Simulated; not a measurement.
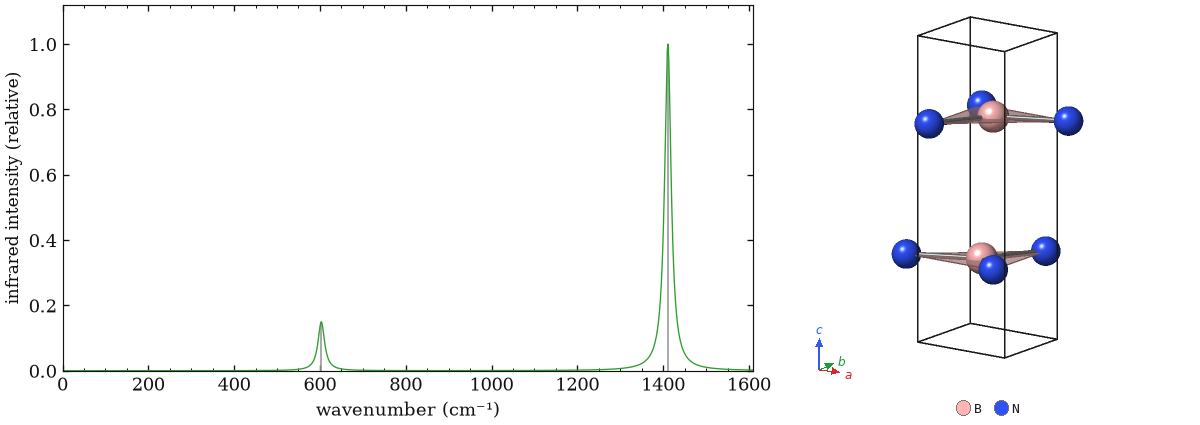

The plot gives the computed infrared spectrum of the zone-centre phonons for BN, space group P6_3/mmc (No. 194). Lines are broadened by Lorentzians of 18 cm⁻¹ full width; the spectrum is scaled to its strongest line. These are zero-field (TO) frequencies; inactive modes don't show. The conventional cell is drawn beside the plot.

Starting cell:
```
B N
1.0
     2.48016    0.00000    0.00000
    -1.24008    2.14788    0.00000
     0.00000    0.00000    5.45621
B N
2 2
Cartesian
  0.0000 1.4319 1.3641
  1.2401 0.7160 4.0922
  0.0000 1.4319 4.0922
  1.2401 0.7160 1.3641
```

Computed with an electronic-structure code: infrared-active and silent optical phonons at the zone centre of an insulator with atoms at rest in the given cell, intensity summed over the level, zero macroscopic field, imaginary frequencies are negative, field response on a mesh refined by the program; PAW. Level: PBEsol, no spin polarisation.

wave cutoff 420 eV; k mesh 12×12×4; occupations fixed; pressure 15 GPa.

Which are the strongest infrared lines?

The strongest infrared line is at 1411.0 cm⁻¹, followed by 603.2 (15 % of it).

The computed values:

```json
{"frequency (cm⁻¹)": "114.0", "degeneracy": "2", "infrared ((D/Å)²/amu)": "0"}
{"frequency (cm⁻¹)": "275.2", "degeneracy": "1", "infrared ((D/Å)²/amu)": "0"}
{"frequency (cm⁻¹)": "603.2", "degeneracy": "1", "infrared ((D/Å)²/amu)": "16.8"}
{"frequency (cm⁻¹)": "776.2", "degeneracy": "1", "infrared ((D/Å)²/amu)": "0"}
{"frequency (cm⁻¹)": "1411.0", "degeneracy": "2", "infrared ((D/Å)²/amu)": "112"}
{"frequency (cm⁻¹)": "1417.2", "degeneracy": "2", "infrared ((D/Å)²/amu)": "0"}
```

Run time: the PBEsol phonon run behind this took 1.9 min (wall time) on one thread of Arm Neoverse N1. Command: `dft run input.yaml --threads 1 --pin off --max-ram 1228MiB --backend cpu --events-out ev --progress --plain --runs-dir out`. The host was shared, so the time is rough. The program was a development build.
